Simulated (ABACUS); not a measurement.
**Run report: BN, geometry relaxation (part 1 of 2)**

System: BN (F-43m, 2 atoms in the cell).
Method: Kohn-Sham DFT of a periodic cell, LDA-PW92, GBRV ultrasoft 1.5 LDA, no spin polarisation (ABACUS 3.10.1).

The structure derives from a Materials Project entry.

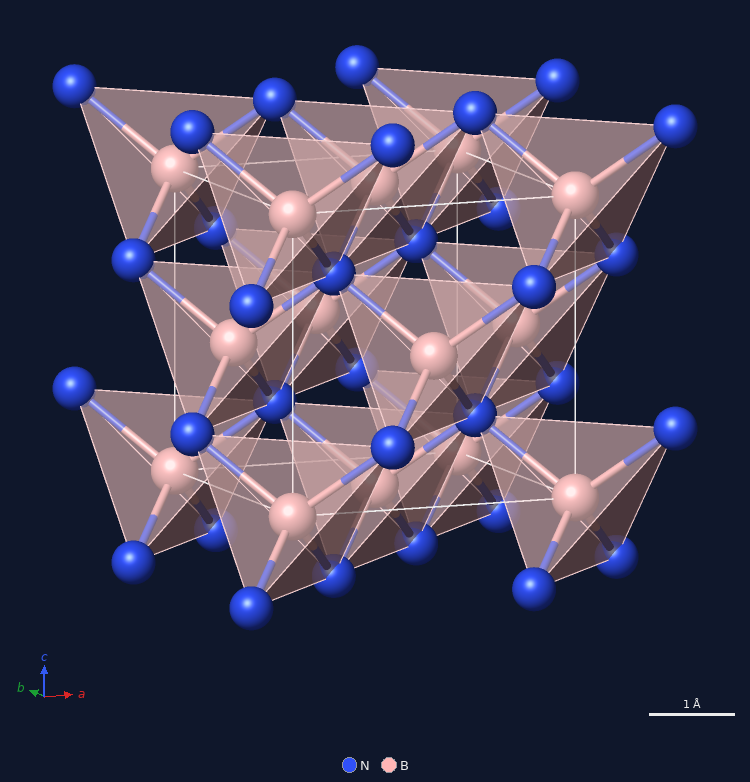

**Figure 1.** The starting structure (polyhedral view of the cell 4 times as large as that of the calculation, set on its symmetry axes, seen slightly off an axis; polyhedra are completed across the faces of the cell).

Summary:

| quantity | value |
| --- | --- |
| outcome | converged |
| space group (tolerance 0.01 Å) | F-43m (216) |
| electrons treated | 8 |
| free energy | −363.8777 eV |
| Fermi energy | 12.664 eV |
| gap on the k-point mesh | 4.39 eV |
| pressure | 0.31 GPa |
| final volume | 11.49 Å³ |
| largest force (length of the vector) at the end | under 0.001 eV/Å |
| final cell | a = 2.533 Å, b = 2.533 Å, c = 2.533 Å, α = 60.00°, β = 60.00°, γ = 60.00° |
| hardware | 4 threads of Intel Xeon @ 2.50GHz (Skylake/Cascade Lake), 16 GiB of memory available, shared host |

The input:
```python
"""Relaxation by an ASE optimiser with ABACUS as a small file-based calculator."""
import re
import subprocess
import numpy as np
from ase.calculators.calculator import Calculator, all_changes
from ase.filters import FrechetCellFilter
from ase.io import read
from ase.optimize import BFGS
from ase.stress import full_3x3_to_voigt_6_stress
from ase.units import Bohr, GPa

atoms = read("POSCAR")
atoms = atoms[(-atoms.numbers).argsort(kind="stable")]  # ABACUS lists atoms element by element
pseudo = {'N': 'n_lda_v1.2.uspp.F.UPF', 'B': 'b_lda_v1.4.uspp.F.UPF'}
orbital = {}
magmoms = None
kmesh = [10, 10, 10]
params = {
    'suffix': 'BN',
    'calculation': 'scf',
    'basis_type': 'pw',
    'pseudo_dir': './',
    'symmetry': 1,
    'dft_functional': 'LDA_X+LDA_C_PW',
    'ecutwfc': 40,
    'pseudo_rcut': 10,
    'nspin': 1,
    'nbands': 8,
    'ks_solver': 'dav',
    'smearing_method': 'fd',
    'smearing_sigma': 0.00367493,
    'scf_thr': 1e-08,
    'scf_nmax': 100,
    'mixing_type': 'broyden',
    'mixing_beta': 0.7,
    'cal_force': 1,
    'cal_stress': 1,
    'ecutrho': 320,
    'kpar': 4,
}


def write_input(atoms):
    symbols = atoms.get_chemical_symbols()
    elements = list(dict.fromkeys(symbols))
    lines = ["ATOMIC_SPECIES"] + [f"{e} {atoms.get_masses()[symbols.index(e)]:.4f} {pseudo[e]}" for e in elements]
    if orbital:
        lines += ["", "NUMERICAL_ORBITAL"] + [orbital[e] for e in elements]
    lines += ["", "LATTICE_CONSTANT", f"{1 / Bohr:.10f}", "", "LATTICE_VECTORS"]
    lines += [" ".join(f"{x:.10f}" for x in v) for v in atoms.cell]
    lines += ["", "ATOMIC_POSITIONS", "Direct"]
    for e in elements:
        lines += ["", e, "0.0", str(symbols.count(e))]
        for i, p in enumerate(atoms.get_scaled_positions(wrap=False)):
            if symbols[i] == e:
                mag = "" if magmoms is None else " mag " + " ".join(str(x) for x in (magmoms[i] if isinstance(magmoms[i], list) else [magmoms[i]]))
                lines.append(" ".join(f"{x:.10f}" for x in p) + " 1 1 1" + mag)
    open("STRU", "w").write("\n".join(lines) + "\n")
    open("KPT", "w").write("K_POINTS\n0\nGamma\n%d %d %d 0 0 0\n" % tuple(kmesh))
    open("INPUT", "w").write("INPUT_PARAMETERS\n" + "".join(f"{k:<20s}{v}\n" for k, v in params.items()))


class Abacus(Calculator):
    implemented_properties = ["energy", "free_energy", "forces", "stress"]

    def calculate(self, atoms=None, properties=("energy",), system_changes=all_changes):
        super().calculate(atoms, properties, system_changes)
        write_input(self.atoms)
        subprocess.run(['mpirun', '-np', '4', 'abacus'], check=True)
        log = open("OUT.BN/running_scf.log").read()
        if "charge density convergence is achieved" not in log:
            raise RuntimeError("SCF not converged")
        rows = lambda title, n: np.array([l.split()[-3:] for l in log.split(title)[-1].split("\n")[2:2 + n]], float)
        energy = float(re.findall(r"FINAL_ETOT_IS (\S+)", log)[-1])
        stress = -rows("TOTAL-STRESS", 3) / 10 * GPa  # ABACUS prints kbar, compression positive
        self.results = dict(energy=energy, free_energy=energy, forces=rows("TOTAL-FORCE", len(self.atoms)), stress=full_3x3_to_voigt_6_stress(stress))


atoms.calc = Abacus()
opt = BFGS(FrechetCellFilter(atoms), logfile="opt.log", trajectory="relax.traj")
print("optimiser converged:", opt.run(fmax=0.03, steps=60))
```

File POSCAR:
```
BN
1.0
    0.0000000000      1.8130010000      1.8130010000
    1.8130010000      0.0000000000      1.8130010000
    1.8130010000      1.8130010000      0.0000000000
N B
1 1
Direct
    0.2500000000      0.2500000000      0.2500000000
    0.0000000000      0.0000000000      0.0000000000
```

File INPUT:
```
INPUT_PARAMETERS
suffix              BN
calculation         scf
basis_type          pw
pseudo_dir          ./
symmetry            1
dft_functional      LDA_X+LDA_C_PW
ecutwfc             40
pseudo_rcut         10
nspin               1
nbands              8
ks_solver           dav
smearing_method     fd
smearing_sigma      0.00367493
scf_thr             1e-08
scf_nmax            100
mixing_type         broyden
mixing_beta         0.7
cal_force           1
cal_stress          1
ecutrho             320
kpar                4
```

File STRU:
```
ATOMIC_SPECIES
N 14.0070 n_lda_v1.2.uspp.F.UPF
B 10.8100 b_lda_v1.4.uspp.F.UPF

LATTICE_CONSTANT
1.8897261258

LATTICE_VECTORS
-0.0000000000 1.7909754504 1.7909754504
1.7909754504 0.0000000000 1.7909754504
1.7909754504 1.7909754504 -0.0000000000

ATOMIC_POSITIONS
Direct

N
0.0
1
0.2500000000 0.2500000000 0.2500000000 1 1 1

B
0.0
1
0.0000000000 -0.0000000000 0.0000000000 1 1 1
```

File KPT:
```
K_POINTS
0
Gamma
10 10 10 0 0 0
```

Command:
```bash
OMP_NUM_THREADS=1 python run_abacus.py > log
```

What the program printed:
```
ABACUS v3.10.1

               Atomic-orbital Based Ab-initio Computation at UStc

 ------------------------------------------------------------------------------------

 READING GENERAL INFORMATION
                           global_out_dir = OUT.BN/
                           global_in_card = INPUT
                               pseudo_dir = ./
                              orbital_dir =
                                    DSIZE = 4
                                    GSIZE = 1

 READING UNITCELL INFORMATION
                                    ntype = 2
                  lattice constant (Bohr) = 1.88973
              lattice constant (Angstrom) = 1

 READING ATOM TYPE 1
                               atom label = N
                      L=0, number of zeta = 1
                      L=1, number of zeta = 1
                      L=2, number of zeta = 1
             number of atom for this type = 1

 READING ATOM TYPE 2
                               atom label = B
                      L=0, number of zeta = 1
                      L=1, number of zeta = 1
                      L=2, number of zeta = 1
             number of atom for this type = 1

                        TOTAL ATOM NUMBER = 2
DIRECT COORDINATES
    atom                   x                   y                   z     mag                  vx                  vy                  vz
taud_N1            0.2500000000        0.2500000000        0.2500000000  0.0000        0.0000000000        0.0000000000        0.0000000000
taud_B1            0.0000000000        0.0000000000        0.0000000000  0.0000        0.0000000000        0.0000000000        0.0000000000

                          Volume (Bohr^3) = 77.5346
                             Volume (A^3) = 11.4894

 Lattice vectors: (Cartesian coordinate: in unit of a_0)
                   -0            +1.79098            +1.79098
             +1.79098                  +0            +1.79098
             +1.79098            +1.79098                  -0
 Reciprocal vectors: (Cartesian coordinate: in unit of 2 pi/a_0)
            -0.279177           +0.279177           +0.279177
            +0.279177           -0.279177           +0.279177
            +0.279177           +0.279177           -0.279177
 The esolver type has been set to : ksdft_pw

                PAO radial cut off (Bohr) = 10

 Read in pseudopotential file is n_lda_v1.2.uspp.F.UPF
                     pseudopotential type = US
          exchange-correlation functional = PZ
                 nonlocal core correction = 1
                        valence electrons = 5
                                     lmax = 1
                           number of zeta = 2
                     number of projectors = 4
                           L of projector = 0
                           L of projector = 0
                           L of projector = 1
                           L of projector = 1
 XC functional updated to : LDA_X+LDA_C_PW
          exchange-correlation functional = LDA_X+LDA_C_PW
                PAO radial cut off (Bohr) = 10

 Read in pseudopotential file is b_lda_v1.4.uspp.F.UPF
                     pseudopotential type = US
          exchange-correlation functional = PZ
                 nonlocal core correction = 1
                        valence electrons = 3
                                     lmax = 1
                           number of zeta = 2
                     number of projectors = 4
                           L of projector = 0
                           L of projector = 0
                           L of projector = 1
                           L of projector = 1
 XC functional updated to : LDA_X+LDA_C_PW
          exchange-correlation functional = LDA_X+LDA_C_PW
     initial pseudo atomic orbital number = 8

 SETUP THE ELECTRONS NUMBER
             electron number of element N = 5
       total electron number of element N = 5
             electron number of element B = 3
       total electron number of element B = 3
            AUTOSET number of electrons:  = 8
                           occupied bands = 4
                                   NBANDS = 8
                                   NLOCAL = 18

 SETUP THE PLANE WAVE BASIS
 energy cutoff for charge/potential (unit:Ry) = 160
            fft grid for charge/potential = [ 20, 20, 20 ]
                        fft grid division = [ 1, 1, 1 ]
        big fft grid for charge/potential = [ 27, 27, 27 ]
                                     nbxx = 19683
                                     nrxx = 8000

 SETUP PLANE WAVES FOR CHARGE/POTENTIAL
                    number of plane waves = 2685
                         number of sticks = 253

 PARALLEL PW FOR CHARGE/POTENTIAL
     PROC   COLUMNS(POT)             PW
        1            253           2685
 --------------- sum -------------------
        1            253           2685
                            number of |g| = 64
                                  max |g| = 14.341
                                  min |g| = 0

 energy cutoff for dense charge/potential (unit:Ry) = 320
      fft grid for dense charge/potential = [ 27, 27, 27 ]
                                     nrxx = 19683

 SETUP PLANE WAVES FOR dense CHARGE/POTENTIAL
                    number of plane waves = 7583
                         number of sticks = 511

 PARALLEL PW FOR dense CHARGE/POTENTIAL
     PROC   COLUMNS(POT)             PW
        1            511           7583
 --------------- sum -------------------
        1            511           7583
                            number of |g| = 126
                                  max |g| = 28.9158
                                  min |g| = 0

----------- Double Check Mixing Parameters Begin ------------
mixing_type: broyden
mixing_beta: 0.7
mixing_gg0: 1
mixing_gg0_min: 0.1
mixing_ndim: 8
----------- Double Check Mixing Parameters End ------------

 LATTICE VECTORS: (CARTESIAN COORDINATE: IN UNIT OF A0)
                   -0            +1.79098            +1.79098
             +1.79098                  +0            +1.79098
             +1.79098            +1.79098                  -0
                       right hand lattice = 1
                                   NORM_A = 2.53282
                                   NORM_B = 2.53282
                                   NORM_C = 2.53282
                           ALPHA (DEGREE) = 60
                           BETA  (DEGREE) = 60
                           GAMMA (DEGREE) = 60

 The lattice vectors have been changed (STRU_SIMPLE.cif)

(for optimal symmetric configuration:)
                             BRAVAIS TYPE = 3
                     BRAVAIS LATTICE NAME = 03. Cubic F (face-centered)
                                    ibrav = 3
                                    IBRAV = 3
                                  BRAVAIS = FACE CENTERED CUBIC
                       LATTICE CONSTANT A = 3.58195
Original cell was already a primitive cell.
                        ROTATION MATRICES = 48
              PURE POINT GROUP OPERATIONS = 24
                   SPACE GROUP OPERATIONS = 24
                                       C2 = 3
                                       C3 = 8
                                       C4 = 0
                                       C6 = 0
                                       S1 = 6
                                       S3 = 0
                                       S4 = 6
                                       S6 = 0
                              POINT GROUP = T_d
                                       C2 = 3
                                       C3 = 8
                                       C4 = 0
                                       C6 = 0
                                       S1 = 6
                                       S3 = 0
                                       S4 = 6
                                       S6 = 0
               POINT GROUP IN SPACE GROUP = T_d

 SETUP K-POINTS
                                    nspin = 1
                   Input type of k points = Monkhorst-Pack(Gamma)
                                   nkstot = 1000
                       right hand lattice = 1
(for reciprocal lattice: )
                             BRAVAIS TYPE = 2
                     BRAVAIS LATTICE NAME = 02. Cubic I (body-centered)
                                    ibrav = 2
                       right hand lattice = 1
(for k-lattice: )
                             BRAVAIS TYPE = 2
                     BRAVAIS LATTICE NAME = 02. Cubic I (body-centered)
                                    ibrav = 2
                       right hand lattice = 1
                        ROTATION MATRICES = 48
                               nkstot_ibz = 47
K-POINTS REDUCTION ACCORDING TO SYMMETRY
     IBZ    DIRECT_X    DIRECT_Y    DIRECT_Z  WEIGHT  ibz2bz
       1  0.00000000  0.00000000  0.00000000  0.0010       0
       2  0.10000000  0.10000000  0.10000000  0.0080       1
       3  0.20000000  0.20000000  0.20000000  0.0080       2
       4  0.30000000  0.30000000  0.30000000  0.0080       3
       5  0.40000000  0.40000000  0.40000000  0.0080       4
       6  0.50000000  0.50000000  0.50000000  0.0040       5
       7  0.10000000  0.10000000  0.00000000  0.0060      11
       8  0.20000000  0.20000000  0.10000000  0.0240      12
       9  0.30000000  0.30000000  0.20000000  0.0240      13
      10  0.40000000  0.40000000  0.30000000  0.0240      14
      11  0.50000000  0.50000000  0.40000000  0.0240      15
      12  0.50000000  0.40000000  0.40000000  0.0240      16
      13  0.40000000  0.30000000  0.30000000  0.0240      17
      14  0.30000000  0.20000000  0.20000000  0.0240      18
      15  0.10000000  0.10000000  0.20000000  0.0120      19
      16  0.20000000  0.20000000  0.00000000  0.0060      22
      17  0.30000000  0.30000000  0.10000000  0.0240      23
      18  0.40000000  0.40000000  0.20000000  0.0240      24
      19  0.50000000  0.50000000  0.30000000  0.0240      25
      20 -0.40000000  0.40000000  0.40000000  0.0240      26
      21  0.50000000  0.30000000  0.30000000  0.0240      27
      22  0.40000000  0.20000000  0.20000000  0.0120      28
      23  0.30000000  0.30000000  0.00000000  0.0060      33
      24  0.40000000  0.40000000  0.10000000  0.0240      34
      25  0.50000000  0.50000000  0.20000000  0.0240      35
      26 -0.30000000  0.40000000  0.40000000  0.0240      36
      27 -0.40000000  0.30000000  0.30000000  0.0120      37
      28  0.40000000  0.40000000  0.00000000  0.0060      44
      29  0.50000000  0.50000000  0.10000000  0.0240      45
```
